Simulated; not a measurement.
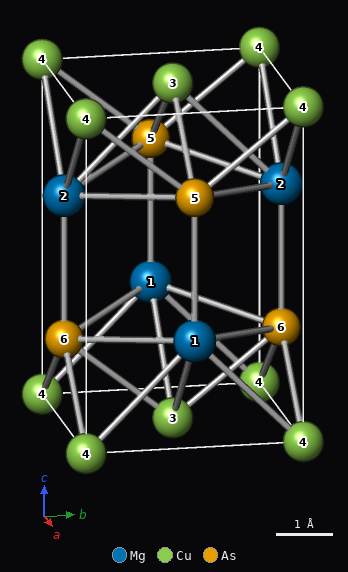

Starting structure of crystalline MgCuAs (set up in P4/nmm). Style: ball-and-stick. Shown: the cell of the calculation, slightly off an axis.

Method: DFT PBE, scalar-relativistic, plane waves, PAW.

The input:
```yaml
crystal:
  lattice:
    - [3.97212863, 0.0, 0.0]
    - [0.0, 3.97212863, 0.0]
    - [0.0, 0.0, 6.23651505]
  atoms:
    - { symbol: Mg, position: [0.0, 0.5, 0.31829974] }
    - { symbol: Mg, position: [0.5, 0.0, 0.68170029] }
    - { symbol: Cu, position: [0.5, 0.5, 0.0] }
    - { symbol: Cu, position: [0.0, 0.0, 0.0] }
    - { symbol: As, position: [0.0, 0.5, 0.74646056] }
    - { symbol: As, position: [0.5, 0.0, 0.25353944] }
basis:
  ecutwfc: 420
kpoints:
  mp_grid: { grid: [10, 10, 6] }
hamiltonian:
  xc: pbe
scf:
  occupations: { method: gaussian, width: 0.1 }
output:
  forces: true
  stress: true
  eigenvalues: true
relax:
  adjacent_minimum: "off"
  f_tol: 0.01
  max_steps: 80
  cell: { stress_tol: 0.05 }
```

Run as
```bash
dft run input.yaml --threads 1 --pin off --max-ram 2048MiB --backend cpu --events-out ev --progress --plain --runs-dir out
```

What does the optimiser find from here?

The largest moves relative to the cell, 0.008 Å, are those of Mg1 and Mg2. Mg1 goes along +c. Largest moves by element: Mg 0.008 Å, As 0.004 Å. Cu stays in place. Cell: a = b 3.972 → 4.009 Å (+0.9 %), c 6.237 → 6.306 Å (+1.1 %). Volume +3.0 %. Some distances before and after: Mg1–Cu3 2.808 → 2.842 Å, Cu3–As5 2.539 → 2.566 Å, Mg1–As6 2.838 → 2.864 Å, Mg1–As5 2.670 → 2.688 Å. The space group stays P4/nmm (No. 129). The energy falls by 24.3 meV per cell of the calculation in 3 accepted moves (4 points after the start). Largest force component: 0.15 eV/Å at the start, 0.0027 eV/Å at the end. Pressure: 2.60 GPa at the start and −0.01 GPa at the end. The SCF was repeated once at an unchanged geometry on a basis and grid sized afresh for the cell, which shifted the energy by 0.7 meV per cell of the calculation at most.

The end point in the same view:

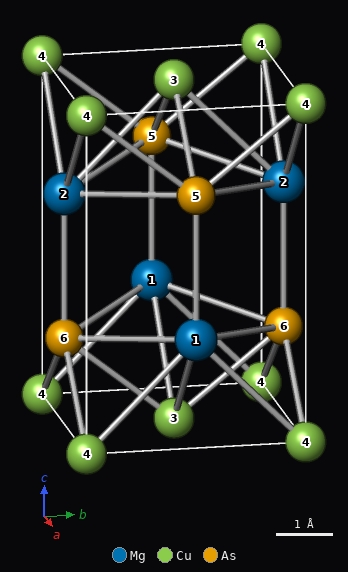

The PBE cell relaxation behind this (6 atoms in its input) took 2.5 min of wall time on one thread of Arm Neoverse V1, with a peak memory of 0.61 GiB. The host was shared, so the time is rough. The program was a development build.
